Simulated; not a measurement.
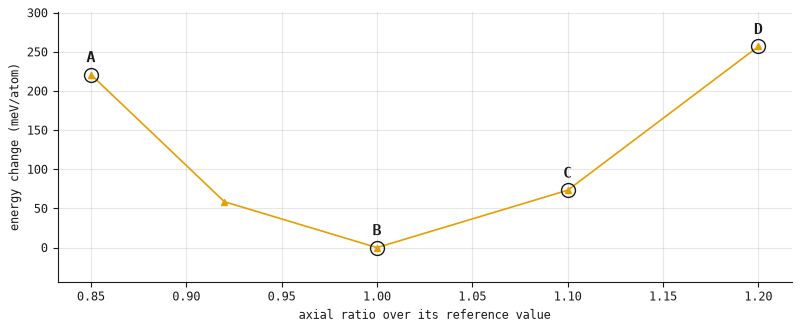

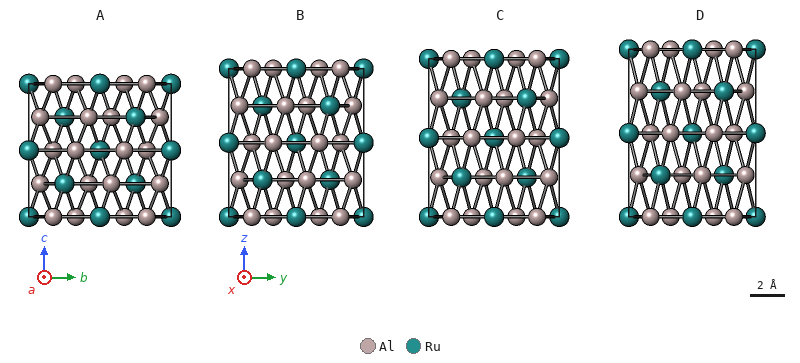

A scan of solid Al2Ru (Fddd): the ratio of the cell's length along z to its lengths across, counted as 1 for the reference, is changed at fixed volume (a c/a path), with the atoms kept at their fractional coordinates. x, y and z are the Cartesian axes of the input. The lettered frames are marked on the plot. Style: ball-and-stick. Shown: the conventional cell (4 times the calculation's cell), along the a axis. Lengths and directions refer to the drawn axes.

Level of theory: DFT r2SCAN, scalar-relativistic, plane waves, PAW. Set-up: plane-wave cutoff 500 eV; k-point mesh 10 × 10 × 10; occupations gaussian; smearing width 0.03 eV; no spin polarisation. Energies (free energies at the smearing named) are counted from the relaxed crystal.

Question: What does the scan show?

Answer: The lowest computed point lies at the relative ratio 1.00 (0.0 meV/atom). The end points stand at 221.0 meV/atom (0.85) and 256.9 meV/atom (1.20). The distortion keeps the space group Fddd. At the relative ratio 1.20 the cell of the drawing goes a 4.707 → 4.429 Å, b 7.979 → 7.509 Å, c 8.783 → 9.918 Å. The band gap on the mesh, 0.18 eV in the reference, closes at 1.10, 1.20.

Run times: 5 of the runs behind this (r2SCAN single point; inputs of 6 atoms) took 75 s to 1.8 min of wall time each (median 94 s), on one thread of AMD EPYC (Zen 3) or Arm Neoverse N1. Launch command: `dft run input.yaml --threads 1 --pin off --max-ram 2560MiB --backend cpu --events-out ev --progress --plain --runs-dir out`. The hosts were shared, and the program was a development build.
